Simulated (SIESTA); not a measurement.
**A series of single points on Er**

System: Er (Im-3m, 1 atom in the cell).
Method: Kohn-Sham DFT of a periodic cell, PBE, PseudoDojo 3+ lanthanides (4f in the core), converted to PSML, spin-polarised (SIESTA 5.4.2).

The 7 runs differ only in the geometry, by an even scaling of the cell at fixed fractional positions. The structure derives from a Materials Project entry.

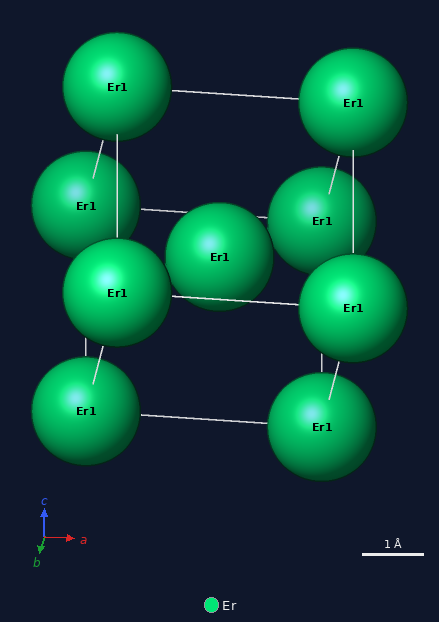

Figure 1. The structure of run 4 (spheres-only view of the cell 2 times as large as that of the calculation, set on its symmetry axes, seen at an oblique angle; atoms are numbered from 1 in the order of the input).

## Input file of run 4
```
SystemName                      Er
SystemLabel                     Er
NumberOfSpecies                 1
NumberOfAtoms                   1
%block ChemicalSpeciesLabel
  1  68 Er
%endblock ChemicalSpeciesLabel
%include structure.fdf

%block kgrid.MonkhorstPack
    9   0   0  0.0
    0   9   0  0.0
    0   0   9  0.0
%endblock kgrid.MonkhorstPack
XC.Functional                   GGA
XC.Authors                      PBE
PAO.BasisSize                   DZP
PAO.EnergyShift                 0.002 Ry
Mesh.Cutoff                     800 Ry
Spin                            polarized
%block DM.InitSpin
    1   3.000
%endblock DM.InitSpin
OccupationFunction              FD
ElectronicTemperature           0.05 eV
MaxSCFIterations                200
SCF.MustConverge                false
SCF.Mixer.Method                Pulay
SCF.Mixer.Weight                0.1
SCF.Mixer.History               10
SCF.DM.Tolerance                5.0e-05
SCF.H.Tolerance                 1.0e-03 eV
WriteForces                     true
Charge.Mulliken                 end
%block SyntheticAtoms
  1
  6 6 5 5
  2.0 0.0 1.0 0.0
%endblock SyntheticAtoms
```

## File structure.fdf of run 4
```
LatticeConstant                 1.0 Ang
%block LatticeVectors
    -1.9779384575     1.9779384575     1.9779384575
     1.9779384575    -1.9779384575     1.9779384575
     1.9779384575     1.9779384575    -1.9779384575
%endblock LatticeVectors
AtomicCoordinatesFormat         Fractional
%block AtomicCoordinatesAndAtomicSpecies
     0.0000000000     0.0000000000     0.0000000000  1  Er
%endblock AtomicCoordinatesAndAtomicSpecies
```

Command:
```bash
siesta Er.fdf > Er.out 2>&1
```

Lattice vectors (Å) and fractional positions of run 4:
```
  -1.977938    1.977938    1.977938
   1.977938   -1.977938    1.977938
   1.977938    1.977938   -1.977938
Er  0.000000  0.000000  0.000000
```

Run 5 differs from it as follows:
```diff
-    -1.9779384575     1.9779384575     1.9779384575
-     1.9779384575    -1.9779384575     1.9779384575
-     1.9779384575     1.9779384575    -1.9779384575
+    -1.9910377694     1.9910377694     1.9910377694
+     1.9910377694    -1.9910377694     1.9910377694
+     1.9910377694     1.9910377694    -1.9910377694
```

## Results, with one run withheld

| run | volume per atom (Å³) | free energy per atom, from the lowest run given (meV) | pressure (GPa) |
| --- | --- | --- | --- |
| 1 | 29.096 | 8.48 | 2.20 |
| 2 | 29.715 | 2.18 | 1.08 |
| 3 | 30.334 | 0.00 | 0.08 |
| 4 | 30.953 | 1.51 | −0.84 |
| 5 | 31.572 | ? | ? |
| 6 | 32.191 | 14.40 | −2.44 |
| 7 | 32.810 | 25.21 | −3.14 |

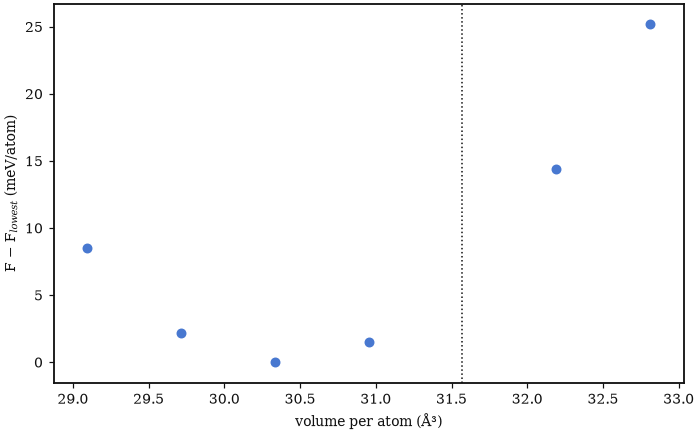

Figure 2. Free energy per atom of the runs given; the dotted line marks run 5.

Estimate the energy of run 5 from the others.

A cubic polynomial in V^(−2/3) (the Birch–Murnaghan form), fitted to the 6 runs given, misses them by at most 0.01 meV per atom. With x = V^(−2/3) − 0.10176 Å⁻², it reads F = 0.8298 − 1798.3 x + 9.5317e+05 x² − 1.8652e+06 x³ (meV per atom). At run 5 it gives 6.41 meV per atom, and the run itself gives 6.41. The slope of the fit gives a pressure −dF/dV of −1.68 GPa there, and the run prints −1.67 GPa. The fit has its minimum at 30.381 Å³ per atom, where V d²F/dV² gives 46.9 GPa: the bulk modulus at this level, since symmetry fixes the shape and the positions.

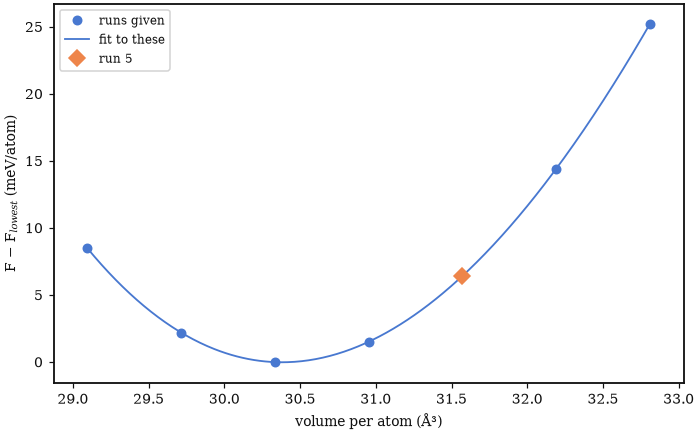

Figure 3. The fit and the withheld run.

## Some lines of the output (run 5)
```
[...]
outcell: Cell volume (Ang**3)        :     31.5717
stepf: Fermi-Dirac step function
siesta: Etot    =     -1227.855061
siesta: FreeEng =     -1227.869840
        iscf     Eharris(eV)        E_KS(eV)     FreeEng(eV)     dDmax    Ef(eV) dHmax(eV)
siesta: E_KS(eV) =            -1228.0394
siesta: E_KS - E_eggbox =     -1228.0394
siesta: Etot    =     -1228.039389
siesta: FreeEng =     -1228.061043
siesta:         Fermi =      -3.587089
siesta: Cell volume =         31.571738 Ang**3
    Orbital volume contribution        =           2.098443 eV
```

Notes: Points of doubt noted for this run: mulliken charges mean little with such far-reaching orbitals; trivalent lanthanide file without f moment. With a small basis of atomic orbitals these values can differ much from converged plane-wave results.

Run times: 7 timed runs behind this (PBE single point) took 2 to 3.5 min of wall time each (median 2.4 min), on one thread of AMD EPYC 9R45 (Zen 5). Launch command of the longest: `siesta < Er.fdf > Er.out 2>&1`. The hosts were shared with other jobs.
